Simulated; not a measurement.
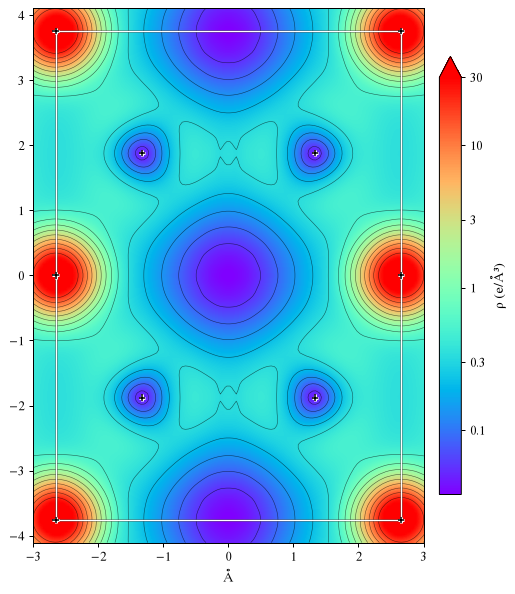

The valence pseudo-density on a plane through atoms (crosses mark nuclei in the plane).

Level of theory: DFT PBEsol, scalar-relativistic, plane waves, PAW.

Candidates:
A. AlAs, a = 5.68 Å, b = 5.68 Å, c = 5.68 Å, α = 90.00°, β = 90.00°, γ = 90.00°. Space group F-43m; a cell that goes back to a database of computed crystals (as listed there, or changed since), not necessarily the ambient phase.
B. Ti, a = 3.21 Å, b = 3.21 Å, c = 3.21 Å, α = 90.00°, β = 90.00°, γ = 90.00°. Space group Im-3m; computed without spin polarisation.
C. CoSi$_{2}$, a = 5.31 Å, b = 5.31 Å, c = 5.31 Å, α = 90.00°, β = 90.00°, γ = 90.00°. Space group Fm-3m; computed without spin polarisation.

Question: Which candidate gave the map?

Answer: Candidate C: CoSi$_{2}$ on the (011) plane of the conventional cell, which holds Co and Si. Co–Si (2.30 Å): ρ at the midpoint is about 0.51 e/Å³.

Time and hardware: 3 timed runs behind this (PBEsol cell relaxation) needed 1.1 to 13 s of wall time each, on 1 to 4 threads of various Arm Neoverse and Intel Xeon processors. The hosts were shared, so the times are rough. The program was a development build.
